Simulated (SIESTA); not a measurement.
**Energy of Fe along an even scaling of the cell**

System: Fe (1 atom in the cell).
Method: Kohn-Sham DFT of a periodic cell, PBE, PseudoDojo 0.4 standard, converted to PSML, spin-polarised (SIESTA 5.4.2).

The 7 runs differ only in the geometry, by an even scaling of the cell at fixed fractional positions. The structure derives from an entry of the Crystallography Open Database.

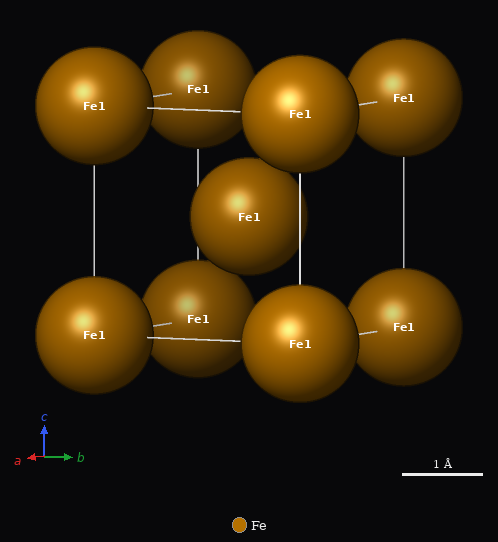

Figure 1. The structure of run 4 (spheres-only view of the cell 2 times as large as that of the calculation, set on its symmetry axes, seen at an oblique angle; atoms are numbered from 1 in the order of the input).

**Input of run 4**
```
SystemName                      Fe
SystemLabel                     Fe
NumberOfSpecies                 1
NumberOfAtoms                   1
%block ChemicalSpeciesLabel
  1  26 Fe
%endblock ChemicalSpeciesLabel

LatticeConstant                 1.0 Ang
%block LatticeVectors
    -1.4430000000     1.4430000000     1.4430000000
     1.4430000000    -1.4430000000     1.4430000000
     1.4430000000     1.4430000000    -1.4430000000
%endblock LatticeVectors
AtomicCoordinatesFormat         Fractional
%block AtomicCoordinatesAndAtomicSpecies
     0.0000000000     0.0000000000     0.0000000000  1  Fe
%endblock AtomicCoordinatesAndAtomicSpecies

%block kgrid.MonkhorstPack
    9   0   0  0.0
    0   9   0  0.0
    0   0   9  0.0
%endblock kgrid.MonkhorstPack
XC.Functional                   GGA
XC.Authors                      PBE
PAO.BasisSize                   DZP
PAO.EnergyShift                 0.002 Ry
Mesh.Cutoff                     800 Ry
Spin                            polarized
%block DM.InitSpin
    1   3.000
%endblock DM.InitSpin
OccupationFunction              FD
ElectronicTemperature           0.05 eV
MaxSCFIterations                200
SCF.MustConverge                false
SCF.Mixer.Method                Pulay
SCF.Mixer.Weight                0.1
SCF.Mixer.History               10
SCF.DM.Tolerance                5.0e-05
SCF.H.Tolerance                 1.0e-03 eV
WriteForces                     true
Charge.Mulliken                 end
```

Command:
```bash
siesta Fe.fdf > Fe.out 2>&1
```

Run 5 differs from it as follows:
```diff
-    -1.4430000000     1.4430000000     1.4430000000
-     1.4430000000    -1.4430000000     1.4430000000
-     1.4430000000     1.4430000000    -1.4430000000
+    -1.4525565699     1.4525565699     1.4525565699
+     1.4525565699    -1.4525565699     1.4525565699
+     1.4525565699     1.4525565699    -1.4525565699
```

**Results, with one run withheld**

```csv
run,volume per atom (Å³),"free energy per atom, from the lowest run given (meV)",pressure (GPa)
1,11.298,0.00,0.15
2,11.538,0.43,−0.68
3,11.778,3.37,−3.05
4,12.019,9.14,−4.62
5,12.259,?,?
6,12.499,31.25,−10.70
7,12.740,48.74,−12.82
```

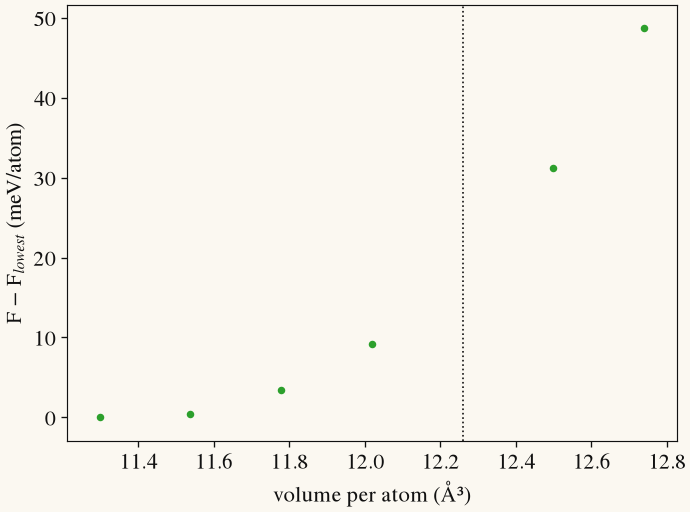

Figure 2. Free energy per atom of the runs given; the dotted line marks run 5.

Estimate the energy of run 5 from the others.

A cubic polynomial in V^(−2/3) (the Birch–Murnaghan form), fitted to the 6 runs given, misses them by at most 0.11 meV per atom. With x = V^(−2/3) − 0.19120 Å⁻², it reads F = 7.3865 − 2561.8 x + 2.7363e+05 x² − 8.5225e+06 x³ (meV per atom). At run 5 it gives 18.26 meV per atom, and the run itself gives 17.66. The slope of the fit gives a pressure −dF/dV of −7.39 GPa there, and the run prints −7.18 GPa. The two needn't agree exactly: the fit is approximate, and the printed stress carries an error of its own. The fit has its minimum at 11.340 Å³ per atom, where V d²F/dV² gives 47.7 GPa: the bulk modulus at this level, since symmetry fixes the shape and the positions.

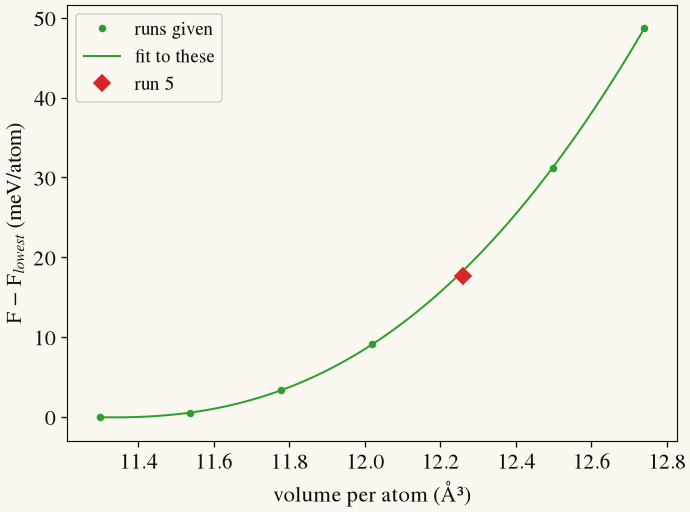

Figure 3. The fit and the withheld run.

**Some lines of the output (run 5)**
```
[...]
outcell: Cell volume (Ang**3)        :     12.2591
stepf: Fermi-Dirac step function
siesta: Etot    =     -3409.475477
siesta: FreeEng =     -3409.482114
        iscf     Eharris(eV)        E_KS(eV)     FreeEng(eV)     dDmax    Ef(eV) dHmax(eV)
siesta: E_KS(eV) =            -3410.3665
siesta: E_KS - E_eggbox =     -3410.3665
siesta: Etot    =     -3410.366483
siesta: FreeEng =     -3410.373631
siesta:         Fermi =      -6.388121
siesta: Cell volume =         12.259116 Ang**3
    Orbital volume contribution        =           1.030726 eV
```

Notes: Points of doubt noted for this run: mulliken charges mean little with such far-reaching orbitals. With a small basis of atomic orbitals these values can differ much from converged plane-wave results.

Cost: 7 timed runs behind this (PBE single point) took 35 to 49 s of wall time each (median 43 s), on one thread of Arm Neoverse V2. Launch command of the longest: `siesta < Fe.fdf > Fe.out 2>&1`. The hosts were shared with other jobs.
